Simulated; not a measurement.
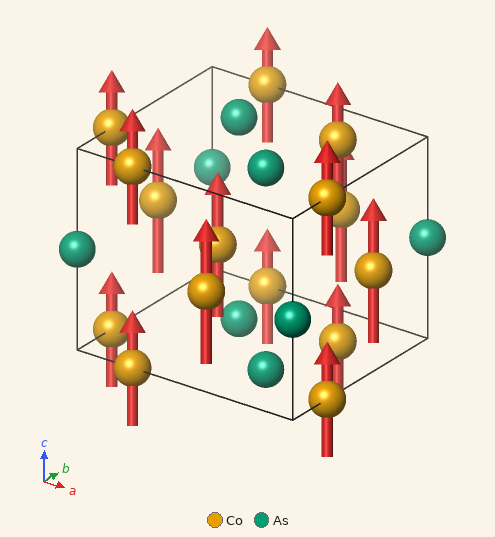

Spheres-only representation of a periodic structure, projected slightly off an axis. The box is the simulation cell; atoms on or close to its faces, edges and corners are drawn wherever they repeat. Arrows are the site magnetic moments above 0.25 μB (those induced on non-metal atoms are left out); longer means larger, and red and blue are up and down (without spin-orbit coupling the axis itself is arbitrary).

This is the state reached for Co2As. Theory: DFT PBE, scalar-relativistic, plane waves, PAW. Numerical settings: a 420 eV plane-wave basis, k-points on a 6×6×10 grid, Gaussian smearing of 0.1 eV, collinear spins.

Q: What do the arrows say about the order?

A: Ferromagnetic (within this cell). Site moments: 6 Co +0.3 to +0.9 μB. The net spin moment of the whole cell is 3.3 μB.

Provenance: a structure listed in the Materials Project. What is shown is the relaxed result from DFT PBE, scalar-relativistic, plane waves, PAW.

Time and hardware: the PBE cell relaxation behind this (9 atoms in its input) took 3.2 min on 4 threads of Arm Neoverse V1, with a peak memory of 0.98 GiB. The host was shared, so the time is rough. The program was a development build.
